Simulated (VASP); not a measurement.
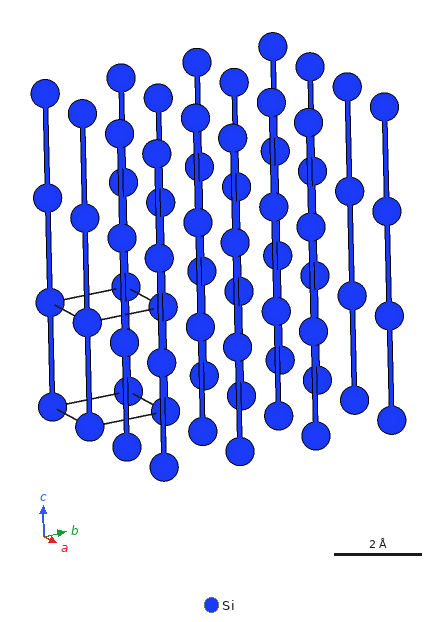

Figure 1. The input geometry (ball-and-stick view of the cell of the calculation, repeated 3 × 3 × 3, seen slightly off an axis).

Si: optical-spectrum calculation (part 1 of 3)

System: Si (P-1, 1 atom in the cell).
Method: Kohn-Sham DFT of a periodic cell, PBE with TS-HI, VASP PAW PBE potentials, recommended, no spin polarisation (VASP 6.6.1).

The structure derives from a Materials Project entry. It belongs to a series of runs on one base structure; here: cell strained at random at fixed volume.

INCAR
```
SYSTEM = Si
PREC = Accurate
ENCUT = 520
EDIFF = 1E-6
ISMEAR = -1
SIGMA = 0.02
LREAL = .False.
LASPH = .True.
NELM = 60
ALGO = Fast
ISIF = 2
LWAVE = .False.
LCHARG = .False.
GGA = PE
IVDW = 21
LOPTICS = .True.
NBANDS = 50
NEDOS = 1000
CSHIFT = 0.05
```

KPOINTS
```
regular mesh
0
Gamma
  12 12 11
  0 0 0
```

POSCAR
```
Si
1.0
    2.6093660000     -0.0052060000     -0.0918910000
   -1.3091920000      2.3179010000      0.0382680000
   -0.0864850000     -0.0083430000      2.4309610000
Si
1
Direct
    0.0000000000      0.0000000000      0.0000000000
```

Hardware: 1 thread of AMD EPYC (Zen 3), 64 GiB of memory available, shared host.

Launched with:
```bash
cat potpaw_PBE.64/Si/POTCAR > POTCAR
mpirun -np 1 vasp_std > vasp.out
```

OSZICAR
```
N       E                     dE             d eps       ncg     rms          rms(c)
DAV:   1     0.818947025978E+01    0.81895E+01   -0.13722E+03 79636   0.611E+01
DAV:   2    -0.492307501969E+01   -0.13113E+02   -0.12487E+02 99020   0.222E+01
DAV:   3    -0.510260035860E+01   -0.17953E+00   -0.17844E+00 96392   0.230E+00
DAV:   4    -0.510265526944E+01   -0.54911E-04   -0.54905E-04 92468   0.351E-02
DAV:   5    -0.510265527376E+01   -0.43186E-08   -0.45880E-08 95438   0.367E-04    0.301E+00
RMM:   6    -0.509608578226E+01    0.65695E-02   -0.18702E-04 81973   0.225E-02    0.173E+00
RMM:   7    -0.509229325560E+01    0.37925E-02   -0.51030E-04 86974   0.370E-02    0.143E-01
RMM:   8    -0.509226113931E+01    0.32116E-04   -0.14725E-05 93650   0.644E-03    0.156E-02
RMM:   9    -0.509225853798E+01    0.26013E-05   -0.34927E-07 96136   0.102E-03    0.160E-02
RMM:  10    -0.509225789609E+01    0.64189E-06   -0.24803E-08 83255   0.264E-04
   1 F= -.54348253E+01 E0= -.54345818E+01  d E =-.486951E-03
 imaginary and real dielectric function
```

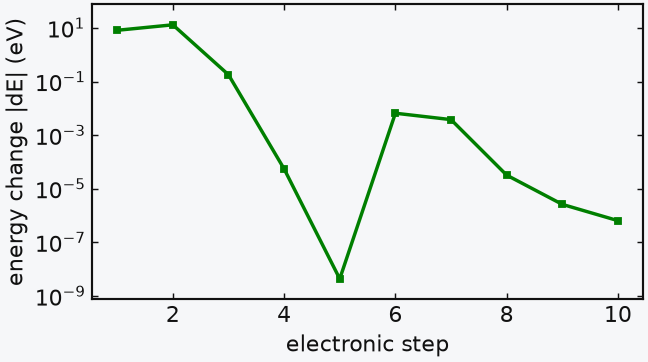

Figure 2. Convergence of the self-consistent field: energy change |dE| against the electronic step. It takes 10 electronic steps. The density is held fixed in the first few steps, and dE rises again when its update begins.

Parts of OUTCAR
```
SYSTEM = Si
   PREC = Accurate
   ENCUT = 520
   EDIFF = 1E-6
   ISMEAR = -1
   LREAL = .False.
   LASPH = .True.
   NELM = 60
   ISIF = 2
   GGA = PE
   IVDW = 21
  IVDW =  21
  VDW_C6AU =    305.000 au
  VDW_ALPHA =   37.000 au
  VDW_R0AU =    4.195 au
  VDW_RADIUS =    50.000 A
  VDW_IDAMPF =  0
  VDW_S6 =     1.000
  VDW_SR =     0.950
  VDW_D =    20.000

 ion  position               nearest neighbor table
   1  0.000  0.000  0.000-

  LATTYP: Found a triclinic cell.
 ALAT       =     3.6719474714
 B/A-ratio  =     1.0055178274
 C/A-ratio  =     1.2610829201
 COS(alpha) =     0.0016934526
 COS(beta)  =     0.6336036048
 COS(gamma) =     0.7386076941

  Lattice vectors:

 A1 = (  -1.3866590000,  -2.3210380000,   2.4845840000)
 A2 = (  -2.6958510000,  -0.0031370000,   2.5228520000)
 A3 = (   0.0090180000,  -4.6305960000,   0.0153550000)

Analysis of symmetry for initial positions (statically):
=====================================================================
 Subroutine PRICEL returns:
 Original cell was already a primitive cell.

 Routine SETGRP: Setting up the symmetry group for a
 triclinic supercell.

 Subroutine GETGRP returns: Found  2 space group operations
 (whereof  2 operations were pure point group operations)
 out of a pool of  2 trial point group operations.

The static configuration has the point symmetry S_2 .

Analysis of symmetry for dynamics (positions and initial velocities):
=====================================================================
 Subroutine PRICEL returns:
 Original cell was already a primitive cell.

 Routine SETGRP: Setting up the symmetry group for a
 triclinic supercell.

 Subroutine GETGRP returns: Found  2 space group operations
 (whereof  2 operations were pure point group operations)
 out of a pool of  2 trial point group operations.

The dynamic configuration has the point symmetry S_2 .

 Subroutine INISYM returns: Found  2 space group operations
 (whereof  2 operations are pure point group operations),
 and found     1 'primitive' translations

----------------------------------------------------------------------------------------

                                     Primitive cell

  volume of cell :      14.6679

  direct lattice vectors                    reciprocal lattice vectors
     2.609366000 -0.005206000 -0.091891000     0.384174811  0.216750884  0.014411466
    -1.309192000  2.317901000  0.038268000     0.000915074  0.431916650  0.001514883
    -0.086485000 -0.008343000  2.430961000     0.014507509  0.001394045  0.411880862

  length of vectors
     2.610988698  2.662351062  2.432513236     0.441337650  0.431920276  0.412138637

  position of ions in fractional coordinates (direct lattice)
     0.000000000  0.000000000  0.000000000

  ion indices of the primitive-cell ions
   primitive index   ion index
                 1           1

----------------------------------------------------------------------------------------

 KPOINTS: regular mesh

Automatic generation of k-mesh.
 Grid dimensions read from file:
 generate k-points for:   12   12   11

 Generating k-lattice:

  Cartesian coordinates                     Fractional coordinates (reciprocal lattice)
     0.032014568  0.018062574  0.001200955     0.083333333  0.000000000  0.000000000
     0.000076256  0.035993054  0.000126240     0.000000000  0.083333333  0.000000000
     0.001318864  0.000126731  0.037443715    -0.000000000  0.000000000  0.090909091

  Length of vectors
     0.036778137  0.035993356  0.037467149

  Shift w.r.t. Gamma in fractional coordinates (k-lattice)
     0.000000000  0.000000000  0.000000000

 Subroutine IBZKPT returns following result:
 ===========================================

 Found    794 irreducible k-points:

 Following reciprocal coordinates:
            Coordinates               Weight
  0.000000  0.000000  0.000000      1.000000
  0.083333  0.000000 -0.000000      2.000000
  0.166667  0.000000  0.000000      2.000000
  0.250000  0.000000 -0.000000      2.000000
  0.333333  0.000000 -0.000000      2.000000
  0.416667  0.000000  0.000000      2.000000
  0.500000  0.000000 -0.000000      1.000000
 -0.000000  0.083333 -0.000000      2.000000
  0.083333  0.083333 -0.000000      2.000000
  0.166667  0.083333 -0.000000      2.000000
  0.250000  0.083333  0.000000      2.000000
  0.333333  0.083333 -0.000000      2.000000
  0.416667  0.083333 -0.000000      2.000000
  0.500000  0.083333  0.000000      2.000000
 -0.416667  0.083333 -0.000000      2.000000
 -0.333333  0.083333  0.000000      2.000000
 -0.250000  0.083333  0.000000      2.000000
 -0.166667  0.083333  0.000000      2.000000
 -0.083333  0.083333  0.000000      2.000000
 -0.000000  0.166667  0.000000      2.000000
  0.083333  0.166667  0.000000      2.000000
  0.166667  0.166667 -0.000000      2.000000
  0.250000  0.166667  0.000000      2.000000
  0.333333  0.166667 -0.000000      2.000000
 [... further k-points ...]
   k-points           NKPTS =    794   k-points in BZ     NKDIM =    794   number of bands    NBANDS=     50
   number of dos      NEDOS =   1000   number of ions     NIONS =      1
   total plane-waves  NPLWV =   7200
   dimension x,y,z NGX =    20 NGY =   20 NGZ =   18
   dimension x,y,z NGXF=    40 NGYF=   40 NGZF=   36
   ions per type =               1
   NGX,Y,Z   is equivalent  to a cutoff of  12.73, 12.49, 12.30 a.u.
   NGXF,Y,Z  is equivalent  to a cutoff of  25.47, 24.98, 24.60 a.u.
 SYSTEM =  Si
   PREC   = accura    normal or accurate (medium, high low for compatibility)
   ISTART =      0    job   : 0-new  1-cont  2-samecut
   ICHARG =      2    charge: 1-file 2-atom 10-const
   ISPIN  =      1    spin polarized calculation?
   LNONCOLLINEAR =      F non collinear calculations
   LSORBIT =      F    spin-orbit coupling
   LASPH  =      T    aspherical Exc in radial PAW
   ENCUT  =  520.0 eV  38.22 Ry    6.18 a.u.   4.85  4.95  4.52*2*pi/ulx,y,z
   NELM   =     60;   NELMIN=  2; NELMDL= -5     # of ELM steps
   EDIFF  = 0.1E-05   stopping-criterion for ELM
   LREAL  =      F    real-space projection
   EDIFFG = 0.1E-04   stopping-criterion for IOM
   NSW    =      0    number of steps for IOM
   IBRION =     -1    ionic relax: 0-MD 1-quasi-New 2-CG
   NFREE  =      0    steps in history (QN), initial steepest desc. (CG)
   ISIF   =      2    stress and relaxation
   ISYM   =      2    0-nonsym 1-usesym 2-fastsym
   POTIM  = 0.5000    time-step for ionic-motion
   TEBEG  =    0.0;   TEEND  =   0.0 temperature during run
   PSTRESS=    0.0 pullay stress
   NELECT =       4.0000    total number of electrons
   NUPDOWN=      -1.0000    fix difference up-down
   EMIN   =  10.00;   EMAX   =-10.00  energy-range for DOS
   EFERMI =   0.00;   METHOD = LEGACY
   ISMEAR =    -1;   SIGMA  =   0.02  broadening in eV -4-tet -1-fermi 0-gaus
   EFERMI_NEDOS =   21; number of points for ismear=-14 and -15
   IALGO  =     68    algorithm
   IMIX   =      4    mixing-type and parameters
     AMIX     =   0.40;   BMIX     =  1.00
     AMIX_MAG =   1.60;   BMIX_MAG =  1.00
  volume/ion in A,a.u.               =      14.67        98.98
  Fermi-wavevector in a.u.,A,eV,Ry     =   1.061627  2.006184 15.334472  1.127052
  Thomas-Fermi vector in A             =   2.197050
   LORBIT       =      0    0 simple, 1 ext, 2 COOP (PROOUT), +10 PAW based schemes
   GGA     = PE    functional components
   LHFCALC =     F    Hartree Fock is set to
   AEXX    =    0.0000 exact exchange contribution
   IVDW    =    21    specifies the selected vdW correction
   LEPSILON=     F    determine dielectric tensor
   LRPA    =     F    only Hartree local field effects (RPA)
 non-spin polarized calculation
 RMM-DIIS sequential band-by-band and
  energy-cutoff  :      520.00
  volume of cell :       14.67
 maximum number of plane-waves:       407
   NGX =  9   NGY =  9   NGZ =  9

 number of electron       4.0000000 magnetization

 Free energy of the ion-electron system (eV)
  ---------------------------------------------------
  ext. energy  EPLUGINS =         0.00000000
  ---------------------------------------------------
  free energy    TOTEN  =        -5.09225790 eV

  energy without entropy =       -5.09177094  energy(sigma->0) =       -5.09201442

 E-fermi :   9.7271     XC(G=0): -11.0710     alpha+bet :-16.3517

 val. band max:        9.7253490503   @ k =  -0.2500   0.4167   0.2727
 cond. band min:       9.7333964797   @ k =  -0.2500   0.1667   0.2727
 fundamental gap:      0.0080474293
 Fermi energy:         9.7271402024

 k-point     1 :       0.0000    0.0000    0.0000
  band No.  band energies     occupation
      1      -4.4369      2.00000
      2      17.4669      0.00000
      3      18.4393      0.00000
      4      19.3513      0.00000
      5      19.9941      0.00000
      6      21.3279      0.00000
      7      22.2147      0.00000
      8      27.1374      0.00000
      9      28.9414      0.00000
     10      36.0680      0.00000
     11      36.3983      0.00000
     12      43.5842      0.00000
     13      45.6121      0.00000
     14      47.5830      0.00000

 k-point     2 :       0.0833    0.0000   -0.0000
  band No.  band energies     occupation
      1      -4.2413      2.00000
      2      16.4774      0.00000
      3      18.3062      0.00000
      4      18.5560      0.00000
      5      19.1885      0.00000
      6      21.8505      0.00000
      7      22.9378      0.00000
      8      28.9803      0.00000
      9      29.7692      0.00000
     10      35.4072      0.00000
     11      35.9088      0.00000
     12      43.7233      0.00000
     13      44.4454      0.00000
     14      46.2377      0.00000

 k-point     3 :       0.1667    0.0000    0.0000
  band No.  band energies     occupation
      1      -3.6560      2.00000
      2      13.8113      0.00000
      3      16.8844      0.00000
      4      18.0367      0.00000
      5      19.1102      0.00000
      6      22.1835      0.00000
      7      25.3704      0.00000
      8      30.5032      0.00000
      9      33.2326      0.00000
     10      33.8224      0.00000
     11      35.3200      0.00000
     12      41.7667      0.00000
     13      43.2548      0.00000
     14      45.4779      0.00000

 k-point     4 :       0.2500    0.0000   -0.0000
  band No.  band energies     occupation
      1      -2.6852      2.00000
      2      10.6944      0.00000
      3      15.7459      0.00000
      4      17.1650      0.00000
      5      19.7756      0.00000
      6      23.1315      0.00000
      7      28.1725      0.00000
      8      30.2446      0.00000
      9      32.9547      0.00000
     10      34.6040      0.00000
     11      37.9805      0.00000
     12      39.4737      0.00000
     13      41.8949      0.00000
     14      44.5180      0.00000

 k-point     5 :       0.3333    0.0000   -0.0000
  band No.  band energies     occupation
      1      -1.3370      2.00000
      2       7.6926      2.00000
      3      14.9250      0.00000
      4      16.4473      0.00000
      5      20.7508      0.00000
      6      24.4972      0.00000
      7      28.2080      0.00000
      8      31.2001      0.00000
      9      32.9530      0.00000
     10      33.9653      0.00000
     11      38.5985      0.00000
     12      40.8374      0.00000
     13      41.6445      0.00000
     14      43.6530      0.00000

 [... the levels of 18 k-points are left out ...]

 k-point    24 :       0.3333    0.1667   -0.0000
  band No.  band energies     occupation
      1       0.8482      2.00000
      2       5.5812      2.00000
      3       9.4746      1.99999
      4      21.2941      0.00000
      5      22.4731      0.00000
      6      26.0875      0.00000
      7      27.0752      0.00000
      8      30.4816      0.00000
      9      31.7469      0.00000
     10      32.6071      0.00000
     11      35.4967      0.00000
     12      42.1915      0.00000
     13      44.4539      0.00000
     14      45.6388      0.00000

 [... further k-points ...]

 [bands above 14 left out]

------------------------ aborting loop because EDIFF is reached ----------------------------------------

  Hirshfeld charges:
            ion         q(e)
   ------------------------------
      1     Si          0.000

  Tkatchenko/Scheffler method for vdW energy calculation

  Number of pair interactions contributing to vdW energy:   35666

  Edisp (eV):   -0.34257

  FORCE on cell =-STRESS in cart. coord.  units (eV):
  Direction    XX          YY          ZZ          XY          YZ          ZX
  --------------------------------------------------------------------------------------
  -------------------------------------------------------------------------------------
  Total      -0.36225    -0.44515     0.33535    -0.02214     0.04601     0.46340
  in kB     -39.56853   -48.62406    36.63060    -2.41852     5.02514    50.61688
  external pressure =      -17.19 kB  Pullay stress =        0.00 kB

 VOLUME and BASIS-vectors are now :
 -----------------------------------------------------------------------------
  energy-cutoff  :      520.00
  volume of cell :       14.67
      direct lattice vectors                 reciprocal lattice vectors
     2.609366000 -0.005206000 -0.091891000     0.384174811  0.216750884  0.014411466
    -1.309192000  2.317901000  0.038268000     0.000915074  0.431916650  0.001514883
    -0.086485000 -0.008343000  2.430961000     0.014507509  0.001394045  0.411880862

 POSITION                                       TOTAL-FORCE (eV/Angst)
 -----------------------------------------------------------------------------------
      0.00000      0.00000      0.00000         0.000000     -0.000000      0.000000
 -----------------------------------------------------------------------------------
    total drift:                                0.000000      0.000000      0.000000

  FREE ENERGIE OF THE ION-ELECTRON SYSTEM (eV)
  ---------------------------------------------------
  free  energy   TOTEN  =        -5.4348253135 eV

  energy  without entropy=       -5.4343383623  energy(sigma->0) =       -5.43458184
```

Cost: the VASP run behind this took 4.3 min on one MPI rank of AMD EPYC 7R13 (Zen 3). The machine was shared with other jobs.
